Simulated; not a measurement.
Input file:

```
crystal:
  lattice:
    - [3.5230547267, 0.0, 0.0]
    - [0.0, 3.5230547267, 0.0]
    - [0.0, 0.0, 3.5230547267]
  atoms:
    - { symbol: Al, position: [0.0, 0.0, 0.0] }
    - { symbol: Ni, position: [0.0, 0.5, 0.5], spin: 1.5 }
    - { symbol: Ni, position: [0.5, 0.0, 0.5], spin: 1.5 }
    - { symbol: Ni, position: [0.5, 0.5, 0.0], spin: 1.5 }
magnetization:
  spin_polarized: true
kpoints:
  mp_grid: { grid: [8, 8, 8] }
scf:
  occupations: { method: fermi_dirac, width: 0.03 }
  lower_state_search: "off"
hamiltonian:
  xc: pbe
  pseudopotentials: { kind: paw }
output:
  forces: true
  stress: true
  eigenvalues: true
  write_density: true
  write_potential: true
  elf: true
  volumetric_format: npy
```

Launched as:

```sh
dft run input.yaml --threads 2 --pin off --max-ram 4096MiB --backend cpu --events-out ev --progress --plain --runs-dir out
```

Below, planes, directions and counts refer to the conventional cell (a = 3.52 Å, b = 3.52 Å, c = 3.52 Å, α = 90.00°, β = 90.00°, γ = 90.00°).

Space group Pm-3m; a cell that goes back to a database of computed crystals (as listed there, or changed since), not necessarily the ambient phase; computed pressure about 7 GPa in this cell; spin-polarised.

Level of theory: DFT, PBE, PAW with the program's default frozen-core files, scalar-relativistic.

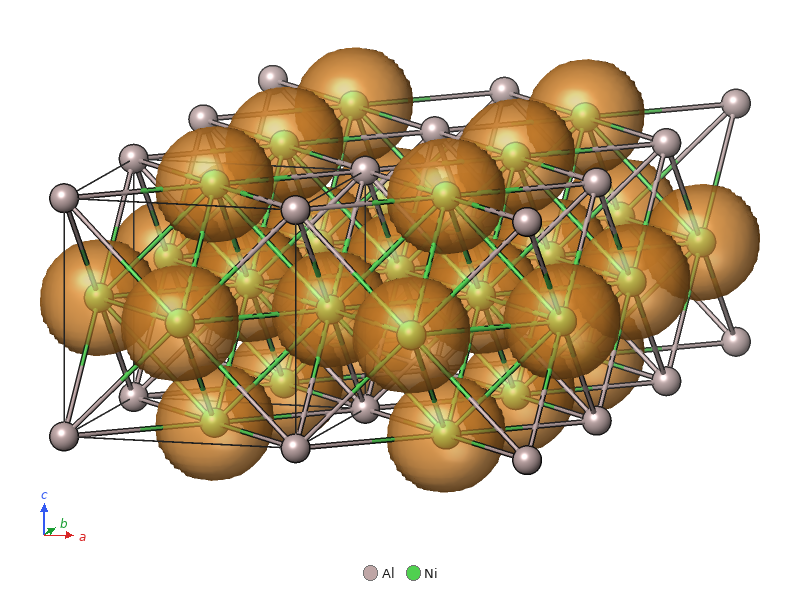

AlNi₃. Isosurface of the valence electron density at 0.8 e/Å³ (orange), seen slightly off an axis. Sticks mark near contacts.

In a PAW calculation such maps are meaningful between the atoms, not at the nuclei.

> What does this surface tell about the bonding?

At this value the density breaks into separate islands; it holds about 80 % of the electrons treated as valence (semicore included). It bridges none of the near contacts. It is pinched off along the sampled Al–Ni (2.49 Å) and Ni–Ni (2.49 Å) contacts. On the grid the lowest density along these lines, outside the cores, is 0.25 e/Å³ (Al–Ni, 2.49 Å) and 0.34 e/Å³ (Ni–Ni, 2.49 Å).

Time and hardware: the run behind this (4 atoms in its input) needed 5.8 s of wall time on 2 threads of Arm Neoverse V1, with a peak memory of 0.34 GiB. The host was shared, so the time is rough. The program was a development build.
